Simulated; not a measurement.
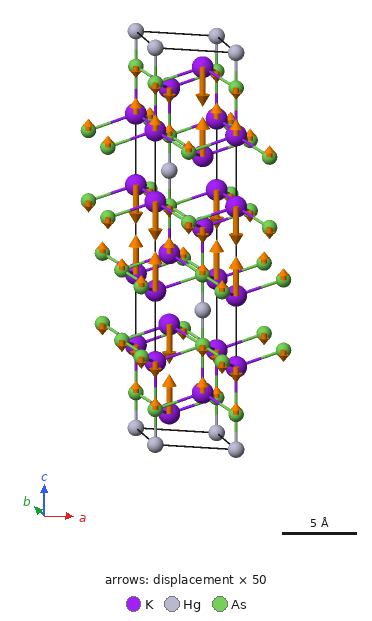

A relaxation of crystalline K₄HgAs₂ (built on the database type) (coarse preliminary run). The starting structure is drawn; orange arrows show the displacements (the part carried along by the change of the cell is left out), magnified 50 times.

A ball-and-stick model of the conventional cell (3 times the calculation's cell), seen slightly off an axis. Lengths and directions refer to the drawn axes.

Case: structure reported for this formula (R-3m, No. 166).

Computed with DFT PBE, scalar-relativistic, plane waves, PAW.

Input file:
```yaml
crystal:
  lattice:
    - [2.8814990469, 1.6636342504, 9.232]
    - [-2.8814990469, 1.6636342504, 9.232]
    - [0.0, -3.3272685008, 9.232]
  atoms:
    - { symbol: K, position: [0.3879, 0.3879, 0.3879] }
    - { symbol: K, position: [0.6121, 0.6121, 0.6121] }
    - { symbol: K, position: [0.20832, 0.20832, 0.20832] }
    - { symbol: K, position: [0.79168, 0.79168, 0.79168] }
    - { symbol: Hg, position: [0.0, 0.0, 0.0] }
    - { symbol: As, position: [0.08893, 0.08893, 0.08893] }
    - { symbol: As, position: [0.91107, 0.91107, 0.91107] }
basis:
  ecutwfc: 420
kpoints:
  mp_grid: { grid: [6, 6, 6] }
hamiltonian:
  xc: pbe
scf:
  occupations: { method: gaussian, width: 0.1 }
  lower_state_search: "off"
output:
  forces: true
  stress: true
  eigenvalues: true
relax:
  adjacent_minimum: "off"
  f_tol: 0.04
  max_steps: 70
  cell: { stress_tol: 0.4 }
```

Run as
```bash
dft run input.yaml --threads 1 --pin off --max-ram 2560MiB --backend cpu --events-out ev --progress --plain --runs-dir out
```

What did the optimiser do to the structure, and how much energy did it gain?

Over 2 accepted moves (3 points after the start) the energy falls by 5.4 meV per atom. The largest force component goes from 0.44 to 0.026 eV/Å. Pressure: 0.86 GPa at the start and 0.07 GPa at the end. At 1 point the geometry stayed and the basis and grid were re-selected for the new cell (energy shift of 0.1 meV per atom at most each time). The largest moves relative to the cell, 0.055 Å, are those of K1 and K2. K1 goes along +c. By element the largest moves are K 0.055 Å, As 0.016 Å. Hg stays in place. The volume changes by +2.9 %, with a = b 5.763 → 5.798 Å (+0.6 %), c 27.696 → 28.167 Å (+1.7 %). Near-neighbour distances that change, for instance: Hg5–As6 2.463 → 2.521 Å, K3–As7 3.474 → 3.500 Å, K3–As6 3.307 → 3.324 Å, K1–As6 3.461 → 3.474 Å. The space group stays R-3m (No. 166).

Run time: the PBE cell relaxation behind this (7 atoms in its input) took 2.6 min of wall time on one thread of Arm Neoverse V1, with a peak memory of 0.68 GiB. The host was shared, and the program was a development build.
